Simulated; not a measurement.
Input file:

```
crystal:
  lattice:
    - [-2.47805, 2.631704, 1.484833]
    - [2.47805, -2.631704, 1.484833]
    - [2.47805, 2.631704, -1.484833]
  atoms:
    - { symbol: As, position: [0.952416, 0.952416, 0.0] }
    - { symbol: Ga, position: [0.602063, 0.102063, 0.5] }
hamiltonian:
  xc: pbesol
  pseudopotentials: { kind: paw }
  dispersion: d4
kpoints:
  mp_grid: { grid: [10, 10, 10] }
scf:
  occupations: { method: fermi_dirac, width: 0.05 }
output:
  forces: true
  stress: true
  eigenvalues: true
  write_density: true
  write_potential: true
  elf: true
  volumetric_format: npy
relax:
  f_tol: 0.01
  max_steps: 40
  cell: { stress_tol: 0.05 }
```

Launched as:

```sh
dft run input.yaml --threads 2 --pin off --max-ram 5632MiB --backend cpu --events-out ev --progress --plain --runs-dir out
```

Below, planes, directions and counts refer to the conventional cell (a = 5.03 Å, b = 5.03 Å, c = 2.81 Å, α = 90.00°, β = 90.00°, γ = 90.00°).

The fields are those of the run's last geometry, not of the input's.

Space group I-4m2; a structure from a database of computed crystals, not necessarily the ambient phase.

Method: Kohn-Sham DFT of a periodic cell, PBEsol with D4, built-in PAW.

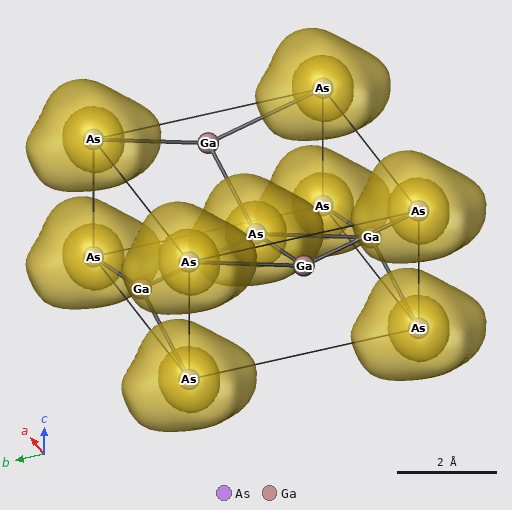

GaAs. Isosurface of the ELF at 0.55 (yellow), seen at an oblique angle. Core shells and regions of very low density are left out. Sticks mark near contacts.

> What do the ELF domains correspond to?

The ELF exceeds this value in two regions on As in which the atom's valence shell and bonds are merged, counted in one cell of 4 atoms. Any copies at cell faces, edges or corners count once. Along the contacts the grid gives the following. Ga–As (2.61 Å): the ELF peaks at about 0.70 between the atoms.

> Does the calculation give a band gap?

It has no gap at the Fermi level at this level of theory.

Time and hardware: the PBEsol+D4 cell relaxation behind this (2 atoms in its input) needed 62 s (wall time) on 2 threads of Intel Xeon Platinum 8488C (Sapphire Rapids), with a peak memory of 0.51 GiB. The host was shared, and the program was a development build.
